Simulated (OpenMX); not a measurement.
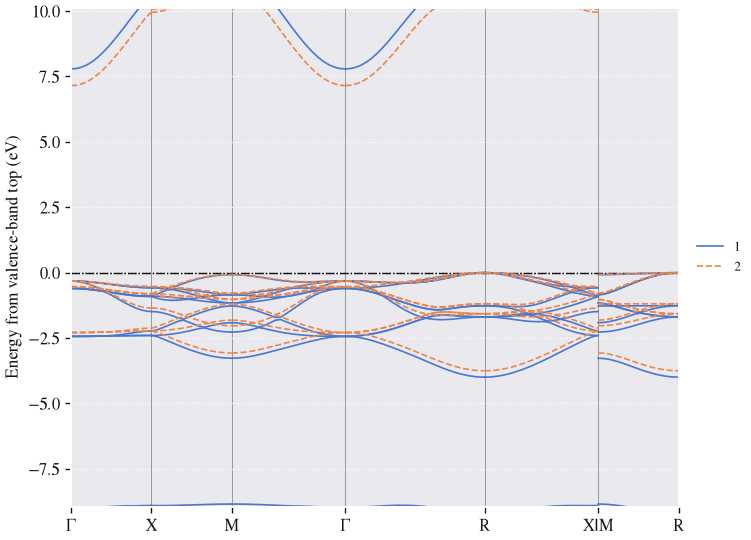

Band structures of cubic perovskite-type KMgF3, space group Pm-3m, 5 atoms in the cell, in two conditions, on a common k axis. Each is counted from its own valence-band top. OpenMX; PBE, OpenMX 2013 PBE set, K10.0-s3p2d1, Mg7.0-s3p2d1, F6.0-s2p2d1, grid cutoff 500 Ry, no spin polarisation, no spin-orbit coupling.

> Which set of bands belongs to which condition: 12.16 Å³ per atom or 13.17 Å³ per atom?

1: 12.16 Å³ per atom; 2: 13.17 Å³ per atom. At 12.16 Å³ per atom the gap along the path is 7.79 eV, indirect; at 13.17 Å³ per atom the gap along the path is 7.15 eV, indirect.

The basis of atomic orbitals isn't converged, which shifts gaps and empty levels. LDA, GGA and most meta-GGA functionals understate gaps.

Cost: of two timed runs behind this (PBE band structure; inputs of 5 atoms), the shorter took 3.5 min of wall time and the longer 4.4 min, on one thread of Arm Neoverse V2. The hosts were shared, so the times are rough.
